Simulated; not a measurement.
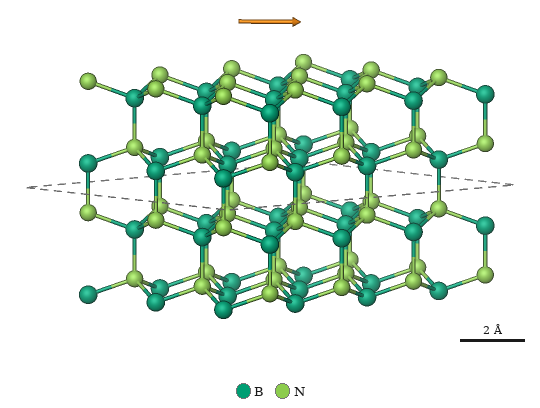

A scan of solid BN (P6_3mc): the crystal above a cut along the (0 0 1) plane of the conventional cell (between a plane of N below and one of B above, 1.58 Å apart) is slid rigidly by fractions of an in-plane lattice vector 4.42 Å long (a generalised stacking fault). One cut stands in each cell, which starts 12.7 Å high; nothing is relaxed, and the dashed outline marks the cut, the arrow on top the direction of slip. The picture shows the perfect crystal around the cut (dashed). The picture is a ball-and-stick view of the layers on both sides of the cut, seen from the side, nearly along the cut plane.

All numbers below come from DFT PBE, scalar-relativistic, plane waves, PAW. Settings: plane-wave cutoff 420 eV; k-point mesh 10 × 10 × 2; occupations gaussian; smearing width 0.05 eV; no spin polarisation. Energies (free energies at the smearing named) are counted from the relaxed crystal.

```
B N
1.0
    -2.55458    0.00000    0.00000
    -1.27729   -2.21233    0.00000
     0.00000    0.00000   12.67354
B N
6 6
Cartesian
  -2.5546 -1.4749 4.2237
  -2.5546 -1.4749 8.4482
  -2.5546 -1.4749 12.6727
  -1.2773 -0.7374 2.1114
  -1.2773 -0.7374 6.3360
  -1.2773 -0.7374 10.5605
  -2.5546 -1.4749 2.6411
  -2.5546 -1.4749 6.8657
  -2.5546 -1.4749 11.0902
  -1.2773 -0.7374 0.5289
  -1.2773 -0.7374 4.7534
  -1.2773 -0.7374 8.9779
```

### What energies does the calculation give (the slip: 0.000, 0.083, 0.167, 0.250, 0.333, 0.417, 0.500, 0.583, 0.667, 0.750, 0.833, 0.917, 1.000)?

| slip (fraction of the lattice vector) | γ (mJ/m²) |
| --- | --- |
| 0.000 | 0 |
| 0.083 | 1055 |
| 0.167 | 3738 |
| 0.250 | 6439 |
| 0.333 | 7329 |
| 0.417 | 7157 |
| 0.500 | 7797 |
| 0.583 | 9637 |
| 0.667 | 11001 |
| 0.750 | 8863 |
| 0.833 | 4516 |
| 0.917 | 1152 |
| 1.000 | 0 |

Points that are alike by symmetry were computed once.

The curve starts and ends at zero, since a full lattice vector restores the crystal. Its highest computed point is 11001 mJ/m² at slip 0.667, which the unstable stacking-fault energy of this rigid path equals or slightly exceeds. A local minimum shows at slip 0.417, which may mark a metastable fault. The path isn't symmetric about half-way. Relaxation across the fault would lower the values.

As a plot (hollow markers are points alike by symmetry):

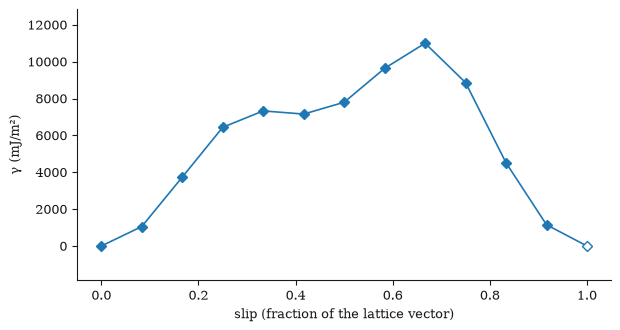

Run times: 12 of the runs behind this (PBE single point; inputs of 12 atoms) needed 3 to 10 s of wall time each (median 7.7 s), on 2 threads of Intel Xeon Platinum 8259CL (Skylake/Cascade Lake). Launch command: `dft run input.yaml --threads 2 --pin off --max-ram 5120MiB --backend cpu --events-out ev --progress --plain --runs-dir out`. The hosts were shared, so the times are rough. The program was a development build.
